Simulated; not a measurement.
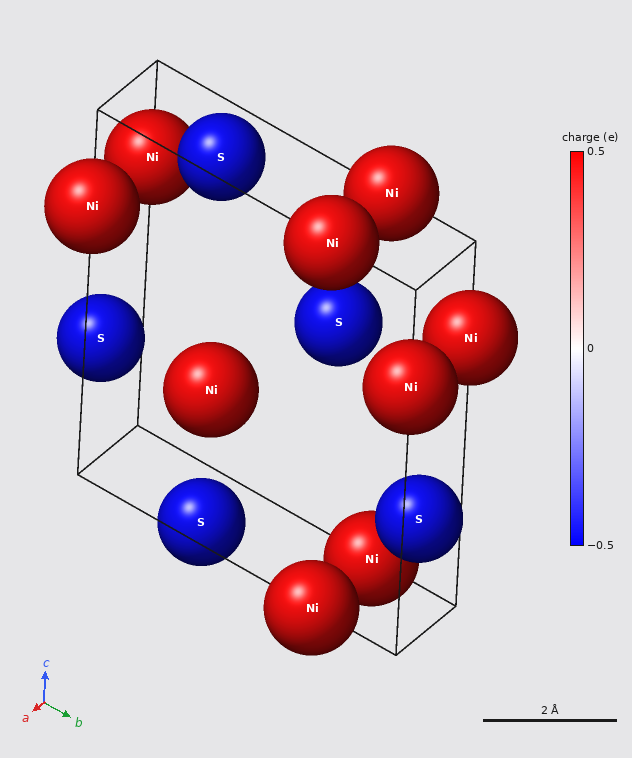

The image is a spheres-only drawing of a crystal, viewed slightly off an axis. Lines trace the edges of the cell (the run's own, in a reduced setting). The atoms of this NiS cell are coloured by their Bader charge.

All computed values are from DFT PBEsol, scalar-relativistic, plane waves, PAW. Settings: 420 eV cutoff, k-points about 0.18 Å⁻¹ apart, Gaussian smearing of 0.1 eV, no spin polarisation (a spin-restricted run, not always the ground state).

Give the charges by element.

Most positive: Ni; most negative: S. Charges: about Ni +0.5 e; S -0.5 e.

Source of the structure: a structure as deposited in the Crystallography Open Database. Earlier steps of the study may have refined or changed the cell and positions. The program was used for an electronic-structure calculation on it.

Cost: a run of the PBEsol single point behind this (6 atoms in its input) needed 91 s of wall time on 2 threads of Intel Xeon 6975P-C (Granite Rapids), with a peak memory of 1.5 GiB. The host was shared with other jobs. The program was a development build.
